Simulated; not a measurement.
Read the following structure.

```
CELL_PARAMETERS angstrom
3.26341 0.00000 0.00000
-1.63170 2.82619 0.00000
0.00000 0.00000 7.71892
ATOMIC_POSITIONS crystal
Zn 0.00000 0.00000 0.75000
Zn 0.00000 0.00000 0.25000
O 0.33333 0.66667 0.25000
O 0.66667 0.33333 0.75000
```

> Give a crystallographic description of this input.

It has the composition ZnO. Space group: P6_3/mmc (No. 194). Lattice: primitive hexagonal. There are 4 atoms in the cell: 2 Zn, 2 O. Zn is linked to three O in a trigonal planar arrangement at 1.88 Å. The coordination shell of O holds three Zn in a trigonal planar arrangement at 1.88 Å. The contacts within bonding distance build ZnO layers parallel to (001).

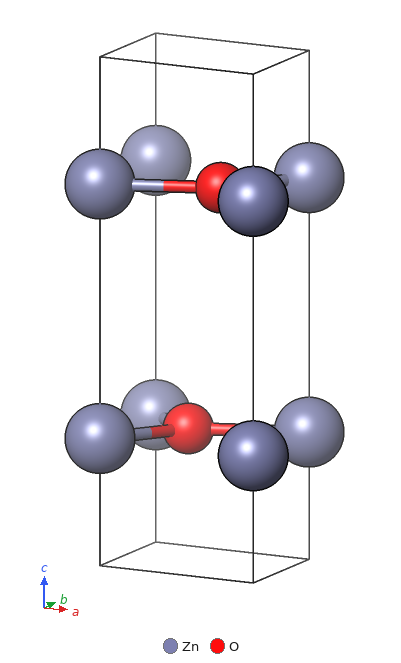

Shown here is a ball-and-stick view of the crystal, taken slightly off an axis. The outline marks the conventional unit cell. Colours: zinc blue, oxygen red.

Its origin is a structure listed in the Materials Project. The cell was then strained or its atoms displaced on purpose. A calculation with the program used it as input.

Run time: the PBE single point behind this (4 atoms in its input) needed 6.6 s of wall time on one thread (processor not recorded). The command was `dft run input.yaml --threads 1 --pin off --max-ram 1331MiB --backend cpu --events-out ev --progress --plain --runs-dir out`. The program was a development build.
